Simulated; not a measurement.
# Calculations on Ba4Ti4ClO11 and related structures

**1. Relaxation**

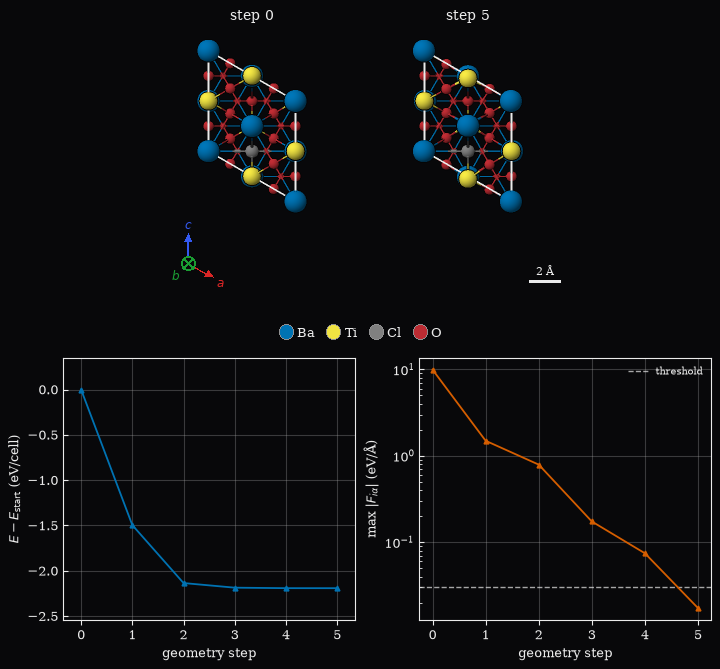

First and last geometry of a relaxation of a defect cell of composition Ba₄Ti₄ClO₁₁ (cell charge +1), with the history of the run. Style: ball-and-stick. Shown: the cell of the calculation (origin shifted), along the b axis.

Computed with DFT, PBE, plane-wave PAW, default files, scalar-relativistic. (plane-wave cutoff 420 eV; k-point mesh 3 × 3 × 3; occupations fermi dirac; smearing width 0.01 eV; no spin polarisation; atoms relaxed in a fixed cell; force threshold 0.03 eV/Å; at most 40 steps)

**Read the history and describe the run.**

It converged. The energy falls by 2.192 eV per cell of the calculation in 5 geometry steps. The largest force component goes from 10 to 0.017 eV/Å. The largest moves, 0.21 Å, are those of Ti atoms. Largest moves by element: Ti 0.21 Å, O 0.06 Å, Ba 0.04 Å. Cl stays in place. The lattice vectors keep their values. Some distances before and after: O–Ti 2.003 → 1.795 Å, Cl–Ti 2.003 → 2.211 Å, Ba–Ti 3.469 → 3.624 Å, Ba–Ti 3.469 → 3.321 Å. Bond angles that change, for instance: O–Ti–O 180.0° → 171.1°, O–Ti–O 90.0° → 94.4°, Cl–Ti–O 90.0° → 85.6°. The run took 71 s on 1 thread of Arm Neoverse V1 (shared host), peak memory 0.7 GiB.

| step | E − E(0), meV/atom | largest force component, eV/Å |
| --- | --- | --- |
| 0 | 0.00 | 9.9539 |
| 1 | -74.79 | 1.4943 |
| 2 | -106.75 | 0.7908 |
| 3 | -109.30 | 0.1737 |
| 4 | -109.57 | 0.0743 |
| 5 | -109.58 | 0.0173 |

Limits of the set-up: the periodic images lie only 6.9 Å apart, so the values are limited by the cell's size; the cell is charged, on a uniform background, and energies carry no finite-size correction.

**2. Relaxation**

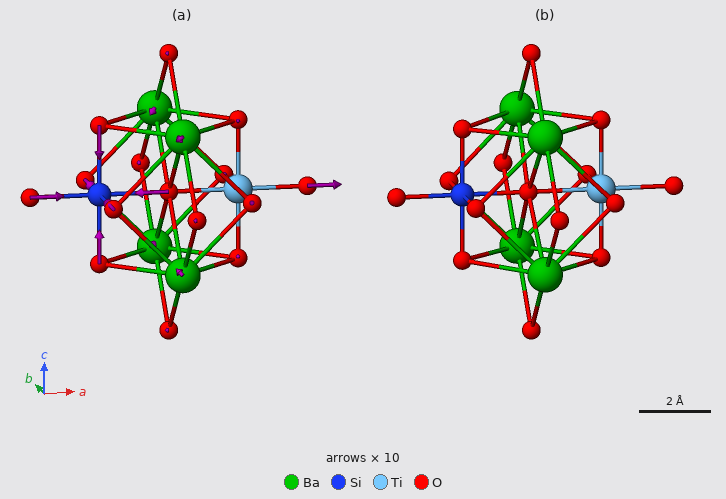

The structure of a defect cell of composition Ba8Ti7SiO24 before (left) and after (right) a relaxation, at one scale. The purple arrows give the displacements, 10 times their true length.

The picture is a ball-and-stick view of the atoms within 4.2 Å of the atom that moves most (axes of the cell of the calculation), seen slightly off an axis.

These are results of DFT, PBE, plane-wave PAW, default files, scalar-relativistic, not measurements.

Input
```yaml
crystal:
  lattice:
    - [8.012, 0.0, 0.0]
    - [0.0, 8.012, 0.0]
    - [0.0, 0.0, 8.012]
  atoms:
    - { symbol: Ba, position: [0.25, 0.25, 0.25] }
    - { symbol: Ba, position: [0.25, 0.25, 0.75] }
    - { symbol: Ba, position: [0.25, 0.75, 0.25] }
    - { symbol: Ba, position: [0.25, 0.75, 0.75] }
    - { symbol: Ba, position: [0.75, 0.25, 0.25] }
    - { symbol: Ba, position: [0.75, 0.25, 0.75] }
    - { symbol: Ba, position: [0.75, 0.75, 0.25] }
    - { symbol: Ba, position: [0.75, 0.75, 0.75] }
    - { symbol: Si, position: [0.0, 0.0, 0.0] }
    - { symbol: Ti, position: [0.0, 0.0, 0.5] }
    - { symbol: Ti, position: [0.0, 0.5, 0.0] }
    - { symbol: Ti, position: [0.0, 0.5, 0.5] }
    - { symbol: Ti, position: [0.5, 0.0, 0.0] }
    - { symbol: Ti, position: [0.5, 0.0, 0.5] }
    - { symbol: Ti, position: [0.5, 0.5, 0.0] }
    - { symbol: Ti, position: [0.5, 0.5, 0.5] }
    - { symbol: O, position: [0.25, 0.0, 0.0] }
    - { symbol: O, position: [0.25, 0.0, 0.5] }
    - { symbol: O, position: [0.25, 0.5, 0.0] }
    - { symbol: O, position: [0.25, 0.5, 0.5] }
    - { symbol: O, position: [0.75, 0.0, 0.0] }
    - { symbol: O, position: [0.75, 0.0, 0.5] }
    - { symbol: O, position: [0.75, 0.5, 0.0] }
    - { symbol: O, position: [0.75, 0.5, 0.5] }
    - { symbol: O, position: [0.0, 0.25, 0.0] }
    - { symbol: O, position: [0.0, 0.25, 0.5] }
    - { symbol: O, position: [0.0, 0.75, 0.0] }
    - { symbol: O, position: [0.0, 0.75, 0.5] }
    - { symbol: O, position: [0.5, 0.25, 0.0] }
    - { symbol: O, position: [0.5, 0.25, 0.5] }
    - { symbol: O, position: [0.5, 0.75, 0.0] }
    - { symbol: O, position: [0.5, 0.75, 0.5] }
    - { symbol: O, position: [0.0, 0.0, 0.25] }
    - { symbol: O, position: [0.0, 0.0, 0.75] }
    - { symbol: O, position: [0.0, 0.5, 0.25] }
    - { symbol: O, position: [0.0, 0.5, 0.75] }
    - { symbol: O, position: [0.5, 0.0, 0.25] }
    - { symbol: O, position: [0.5, 0.0, 0.75] }
    - { symbol: O, position: [0.5, 0.5, 0.25] }
    - { symbol: O, position: [0.5, 0.5, 0.75] }
kpoints:
  mp_grid: { grid: [3, 3, 3] }
scf:
  occupations: { method: fermi_dirac, width: 0.01 }
hamiltonian:
  xc: pbe
  pseudopotentials: { kind: paw }
output:
  forces: true
  stress: true
  populations: true
  efg:
    quadrupole_moments_barn: { Ba: 0.236, Ti: 0.247, O: -0.02558 }
    contact_densities: true
relax:
  f_tol: 0.03
  max_steps: 40
```

Launched with:
```bash
dft run input.yaml --threads 1 --pin off --max-ram 3072MiB --backend cpu --events-out ev --progress --plain --runs-dir out
```

Question: What changed between the two?

Answer: The largest moves, 0.10 Å, are those of O17, O21, O25, O27, O33 and O34. O17 goes along −a. Largest moves by element: O 0.10 Å, Ba 0.03 Å. Si and Ti stay in place. The cell stays as it was. Near-neighbour distances that change, for instance: Si9–O17 2.003 → 1.902 Å, Ti13–O17 2.003 → 2.104 Å, Ba1–O17 2.833 → 2.809 Å, Ti13–O29 2.003 → 1.991 Å. Bond angles that change, for instance: Ba1–O17–Ba4 180.0° → 176.6°. Over 3 accepted moves (5 points after the start) the energy falls by 0.564 eV per cell of the calculation. Largest force component: 1.8 eV/Å at the start, 0.0018 eV/Å at the end. The line search rejected the trial step at point 2 of the run, counted from 0. 1 step only repeated the SCF at the same geometry. Cost: 3.2 min on 1 thread of Arm Neoverse V1, with other jobs on the host, peak memory 1.1 GiB.

Limits of the set-up: the periodic images lie only 8.0 Å apart, so the values are limited by the cell's size.

**3. Defect**

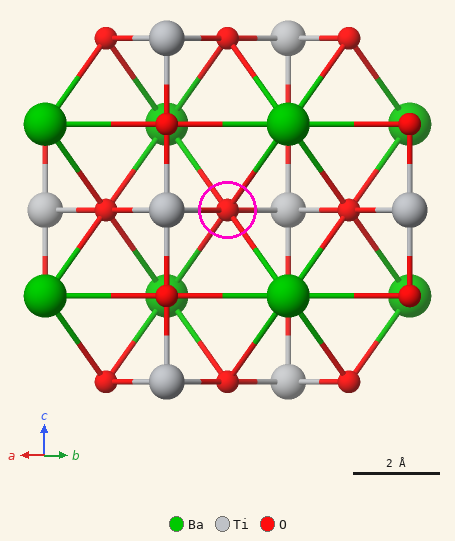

Perfect BaTiO3. A ball-and-stick model of the atoms within 5.4 Å of one point, in a slice 3.4 Å thick across the line of sight, seen along [110].

Theory: DFT, PBE, plane-wave PAW, default files, scalar-relativistic. (plane-wave cutoff 420 eV; k-point mesh 3 × 3 × 3; occupations fermi dirac; smearing width 0.01 eV; collinear spin) The axes drawn are those of the host's conventional cell.

An oxygen atom is replaced by nitrogen at the ringed place, in charge state 0. The supercell has 40 sites, and the atoms are relaxed at the host's cell.

**Predict the relaxed surroundings of the defect.**

In the host the O atom has 2 Ti at 2.00 Å; the N atom ends with 2 Ti at 2.01 Å. Of the host's atoms, a barium atom moves furthest from its site, by 0.02 Å. The cell's net moment is 1.00 μB. Relaxing the atoms from the host's sites lowers the energy by 0.02 eV.

The relaxed defect, seen from the same direction:

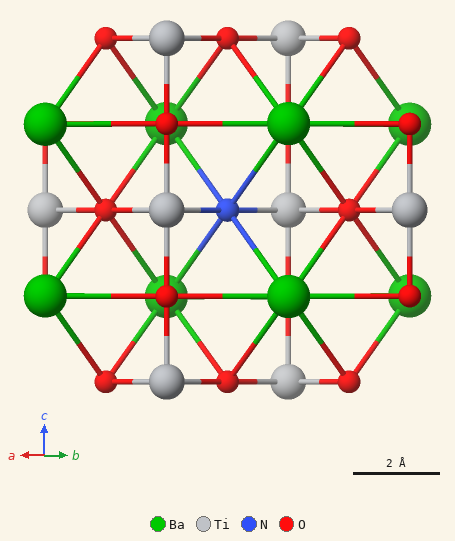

Limits of the set-up: the periodic images lie only 8.0 Å apart, so the values are limited by the cell's size.

**4. Defect**

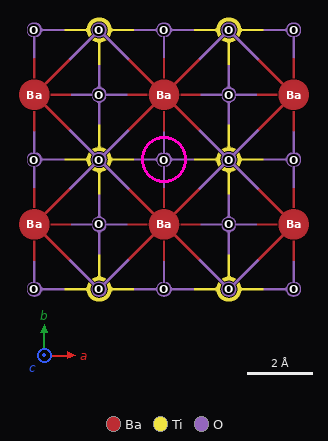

Perfect BaTiO3. A ball-and-stick model of the atoms within 6.0 Å of one point, in a slice 4.2 Å thick across the line of sight, seen along the c axis.

These are results of DFT, PBE, plane-wave PAW, default files, scalar-relativistic, not measurements. Set-up: plane-wave cutoff 420 eV; k-point mesh 3 × 3 × 3; occupations fermi dirac; smearing width 0.01 eV; no spin polarisation. A uniform background neutralises the charged cell. The axes drawn are those of the host's conventional cell.

An oxygen atom is replaced by arsenic at the ringed place, in charge state −1. The supercell has 40 sites, and the atoms are relaxed at the host's cell.

How do the neighbours respond?

Answer. In the host the O atom has 2 Ti at 2.00 Å; the As atom ends with 2 Ti at 2.19 Å. Of the host's atoms, a titanium atom moves furthest from its site, by 0.18 Å. Relaxing the atoms from the host's sites lowers the energy by 2.33 eV.

The relaxed defect, seen from the same direction:

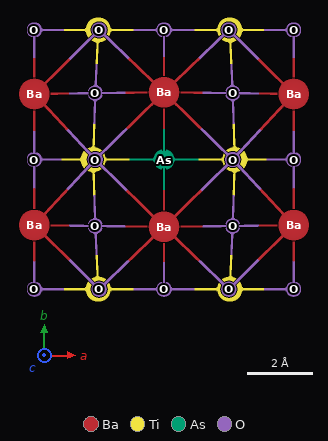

Limits of the set-up: the periodic images lie only 8.0 Å apart, so the values are limited by the cell's size; the cell is charged, on a uniform background, and energies carry no finite-size correction.
